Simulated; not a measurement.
Here is a crystal structure:

```cif
data_structure
_symmetry_space_group_name_H-M 'I 4/m m m'
_symmetry_Int_Tables_number 139
_cell_length_a 3.7201
_cell_length_b 3.7201
_cell_length_c 18.9022
_cell_angle_alpha 90.000
_cell_angle_beta 90.000
_cell_angle_gamma 90.000
_cell_volume 261.59
loop_
_atom_site_label
_atom_site_type_symbol
_atom_site_symmetry_multiplicity
_atom_site_Wyckoff_symbol
_atom_site_fract_x
_atom_site_fract_y
_atom_site_fract_z
_atom_site_occupancy
Hf1 Hf 4 e 0.00000 0.00000 0.40759 1
Hf2 Hf 2 a 0.00000 0.00000 0.00000 1
Te1 Te 4 e 0.50000 0.50000 0.33752 1
```

Question: Characterise the structure given above.

Answer: It has the composition Hf3Te2. It is body-centred tetragonal, space group I4/mmm (No. 139). Counting shared atoms by their share gives 6 Hf, 4 Te, or 10 atoms. About every Te there are five Hf at 2.95 to 3.07 Å. Hf takes two kinds of site: 4e with four Te and four Hf in a distorted cubic arrangement (2.95 Å to Te, 3.16 Å to Hf); 2a with eight Hf and two Te (3.16 Å to Hf, 3.07 Å to Te). Some metal-metal contacts may not be counted. The contacts within bonding distance build Hf3Te2 layers parallel to (001).

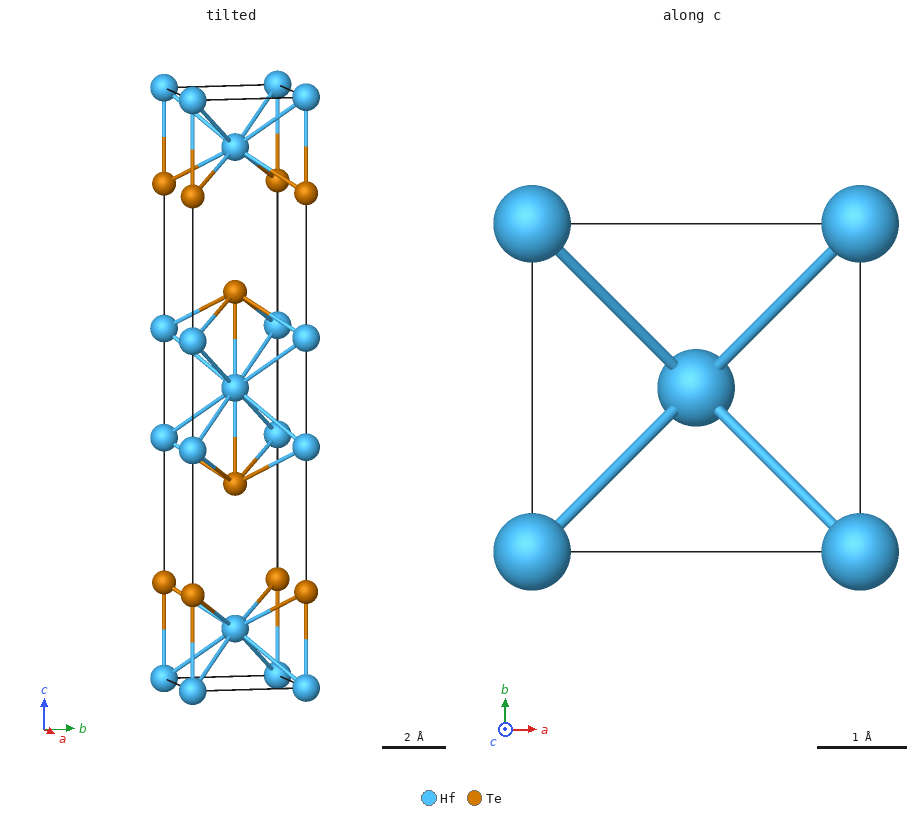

We look at a ball-and-stick model of the crystal slightly off an axis and along the c axis. Atoms at the boundary of the conventional unit cell (the box) are drawn once for each face, edge or corner they touch. Colours: hafnium blue, tellurium orange.

The cell started as a structure listed in the Materials Project. Earlier steps of the study may have refined or changed the cell and positions. A calculation with the program used it as input.

The PBE+D3(BJ)+ATM single point behind this (5 atoms in its input) took 2.8 s on one thread (processor not recorded). Launch command: `dft run input.yaml --threads 1 --pin off --max-ram 1331MiB --backend cpu --events-out ev --progress --plain --runs-dir out`. The program was a development build.
